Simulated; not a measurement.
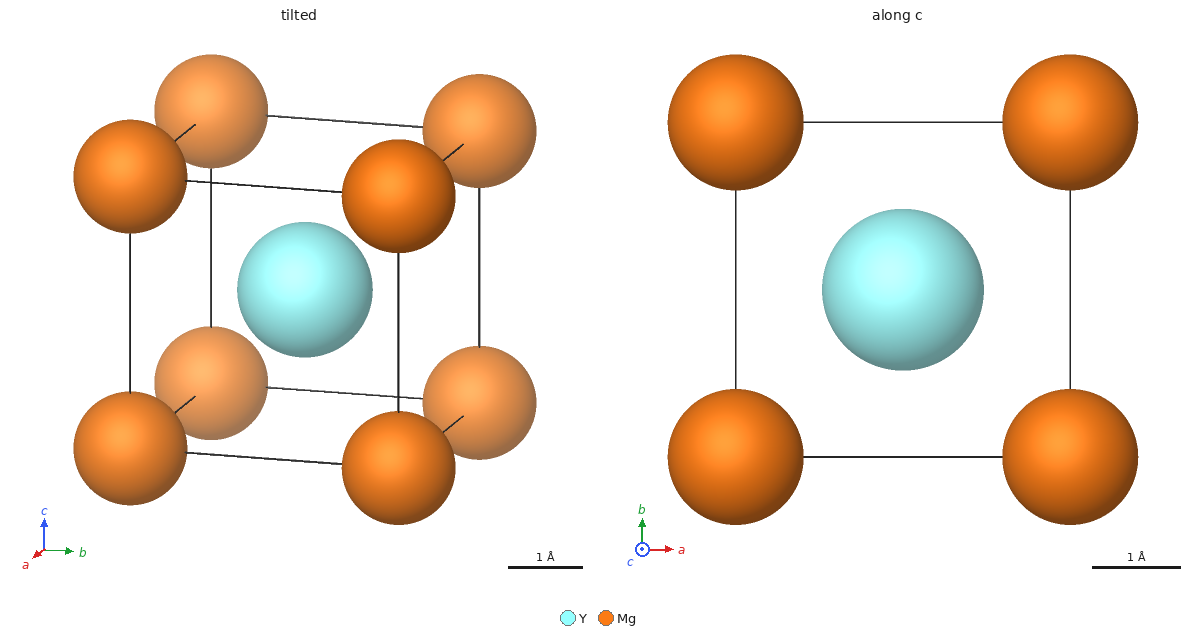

An orthographic spheres-only view of the structure, slightly off an axis and along the c axis. The edges of the conventional unit cell are marked.

YMg, caesium chloride (CsCl, B2) type, space group Pm-3m (No. 221), a = 3.803 Å, b = 3.803 Å, c = 3.803 Å, α = 90.00°, β = 90.00°, γ = 90.00°. The structure comes from a structure as deposited in the Crystallography Open Database. Earlier steps of the study may have refined or changed the cell and positions. It went into a calculation with the program.

This one geometry was computed with an electronic-structure code (DFT, plane waves, PAW) at four levels of theory: PBE, LDA, r2SCAN and PBE with spin-orbit coupling.

Which level gives the highest pressure at this volume, and what does that say about its equilibrium volume?

Highest: PBE (0.0 GPa), r2SCAN (0.4 GPa) and PBE with spin-orbit coupling (0.0 GPa), which points to the largest equilibrium volume. Lowest, with the smallest volume: LDA (-3.2 GPa). Levels within 0.5 GPa of each other can't be told apart.

How does the band gap change with the level of theory?

All levels give a metal.

Collect the results in a table.

| level | cutoff (eV) | k-mesh of the run's cell | gap (eV) | pressure (GPa) |
| --- | --- | --- | --- | --- |
| PBE | 420 | 12×12×12 | metal | 0.0 |
| LDA | 420 | 12×12×12 | metal | -3.2 |
| r2SCAN | 500 | 12×12×12 | metal | 0.4 |
| PBE with spin-orbit coupling | 420 | 12×12×12 | metal | 0.0 |

Gaps are taken on the k-mesh, the band path or extra points of each run.

Wall time of the runs with 2 atoms in the input: PBE single point, 18 s; LDA single point, 20 s; r2SCAN single point, 35 s; PBE single point with spin-orbit coupling, 45 s. They ran on one thread of Arm Neoverse V1. Launch command: `dft run input.yaml --threads 1 --pin off --max-ram 2560MiB --backend cpu --events-out ev --progress --plain --runs-dir out`. The times give a sense of scale, and aren't a controlled comparison. The hosts were shared, and the program was a development build.
